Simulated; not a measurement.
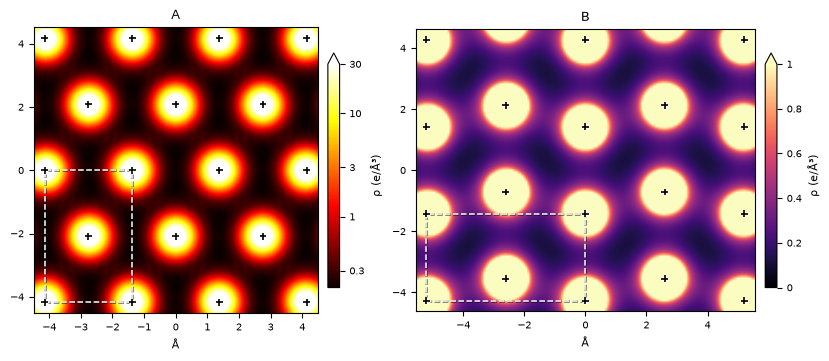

The valence pseudo-density of 2 systems, each on a plane through atoms (crosses mark nuclei in the plane).

These are results of an electronic-structure code, DFT PBEsol, scalar-relativistic, plane waves, PAW, not measurements.

System 1: Cu, the (110) plane of the conventional cell. Space group I4/mmm; a cell that goes back to a database of computed crystals (as listed there, or changed since), not necessarily the ambient phase; computed pressure about −8 GPa in this cell; computed without spin polarisation.

```xyz
2
Lattice="2.9511 0.0000 0.0000 0.0000 2.9511 0.0000 0.0000 0.0000 2.7591" Properties=species:S:1:pos:R:3 pbc="T T T"
Cu    0.0000    0.0000    0.0000
Cu    1.4755    1.4755    1.3796
```

System 2: Ge, the (010) plane of the conventional cell. Space group I4₁/amd; a cell that goes back to a database of computed crystals (as listed there, or changed since), not necessarily the ambient phase; computed pressure about −4 GPa in this cell.

```xyz
4
Lattice="5.2066 0.0000 0.0000 0.0000 5.2066 0.0000 0.0000 0.0000 2.8465" Properties=species:S:1:pos:R:3 pbc="T T T"
Ge    2.6033    0.0000    0.7116
Ge    0.0000    2.6033    2.1349
Ge    0.0000    0.0000    1.4232
Ge    2.6033    2.6033    0.0000
```

Q: Match each panel to its system.

A: Panel A is system 1, Cu: the plane holds Cu. Cu–Cu (2.50 Å): ρ is about 0.28 e/Å³ halfway. Panel B is system 2, Ge: the plane holds Ge. Ge–Ge (2.70 Å): the density is about 0.32 e/Å³ at the midpoint.

Of two timed runs behind this (PBEsol single point), the shorter needed 35 s of wall time and the longer 54 s, on one thread of Arm Neoverse V1 or Intel Xeon Platinum 8259CL (Skylake/Cascade Lake). Launch command: `dft run input.yaml --threads 1 --pin off --max-ram 2560MiB --backend cpu --events-out ev --progress --plain --runs-dir out`. The hosts were shared, and the program was a development build.
